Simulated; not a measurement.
Cell and atoms:

```
Mo
1.0
     3.39336    0.00000    0.00000
     0.00000    3.39336    0.00000
     0.00000    0.00000    3.01632
Mo
2
Cartesian
  0.0000 0.0000 0.0000
  1.6967 1.6967 1.5082
```

> Before looking at a picture, describe the arrangement of atoms.

The element is molybdenum. It belongs to space group I4/mmm (No. 139) and has a body-centred tetragonal lattice. The cell holds two atoms. Mo is linked to ten Mo at 2.83 to 3.02 Å. The bonds build a three-dimensional framework.

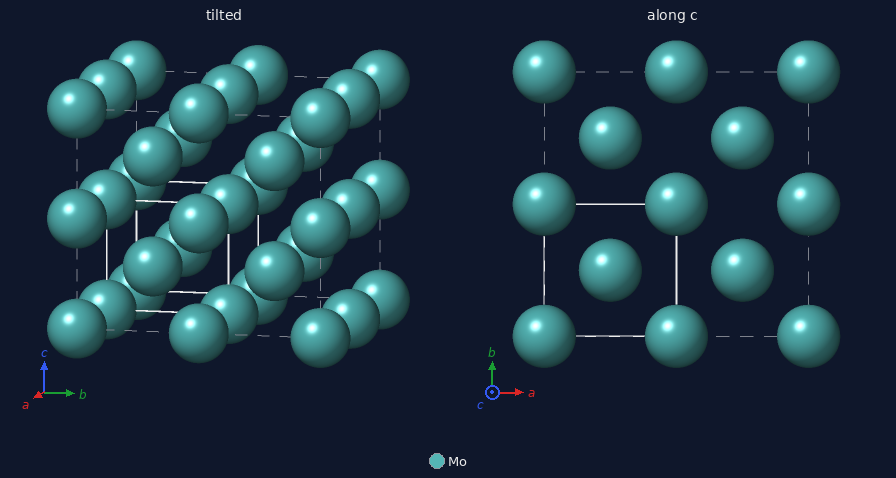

Drawn in the spheres-only manner and seen slightly off an axis and along the c axis. A 2×2×2 array of cells is drawn; the conventional unit cell has the solid edges.

The structure was taken from a structure as deposited in the Crystallography Open Database. The cell was then strained or its atoms displaced on purpose. It was run through an electronic-structure code as a DFT input.

At this level of theory the cell isn't at rest (stretched, at -29 GPa), so its distances can differ from those at equilibrium, the more so the softer the solid.

Time and hardware: the LDA single point behind this took 20 s of wall time on one thread of Intel Xeon at 2.7 GHz, with a peak memory of 0.57 GiB. Launch command: `dft run input.yaml --threads 1 --pin off --max-ram 2560MiB --backend cpu --events-out ev --progress --plain --runs-dir out`. The host was shared, and the program was a development build.
